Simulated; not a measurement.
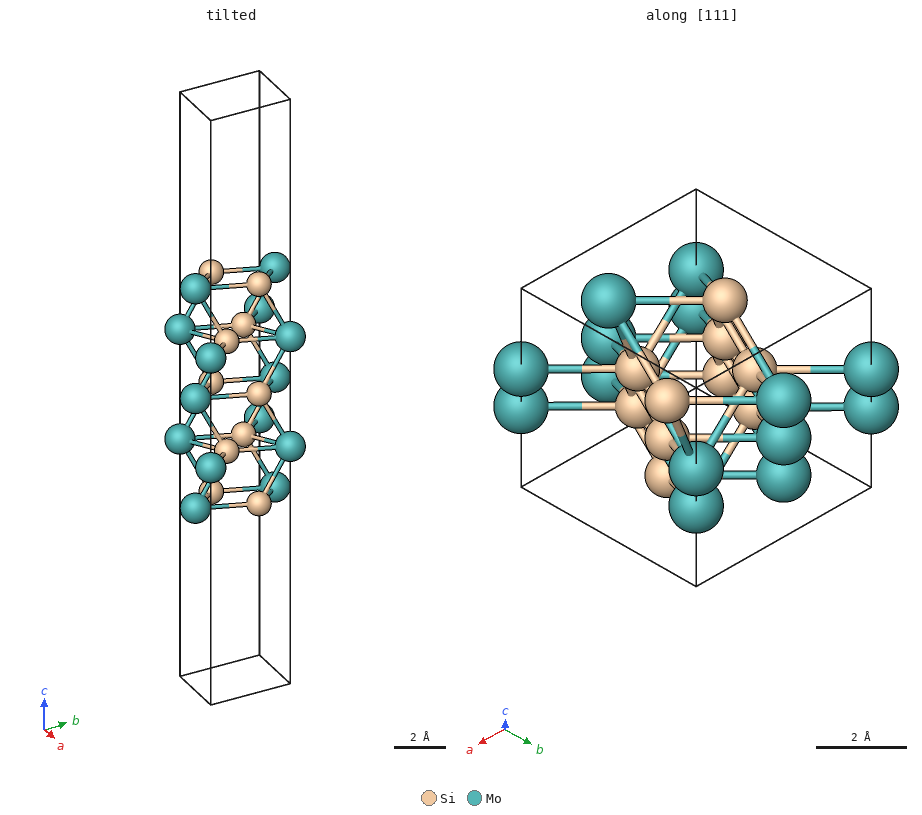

Ball-and-stick representation of a periodic structure, projected slightly off an axis and along [111]. Atoms at the boundary of the simulation cell (the box) are drawn once for each face, edge or corner they touch.

The structure is one of Si2Mo. Cell content 10 Si, 5 Mo; Z = 5. Mo takes three kinds of site: two a cell with eight Si at about 2.6 Å; two a cell with ten Si at about 2.6 Å; one a cell with ten Si at about 2.6 Å. Not all metal-metal contacts are counted. The bonds build Si2Mo layers parallel to (001).

It goes back to a structure as deposited in the Crystallography Open Database, from which, or from its relaxed cell, a slab was cut. Earlier steps of the study may have refined or changed the cell and positions. It went into a calculation with the program.

At this level of theory the cell isn't at rest (force components up to 1.5 eV/Å), so its distances can differ from those at equilibrium, the more so the softer the solid.

The PBEsol single point behind this (15 atoms in its input) took 25 s of wall time on 2 threads (processor not recorded). The program was a development build.
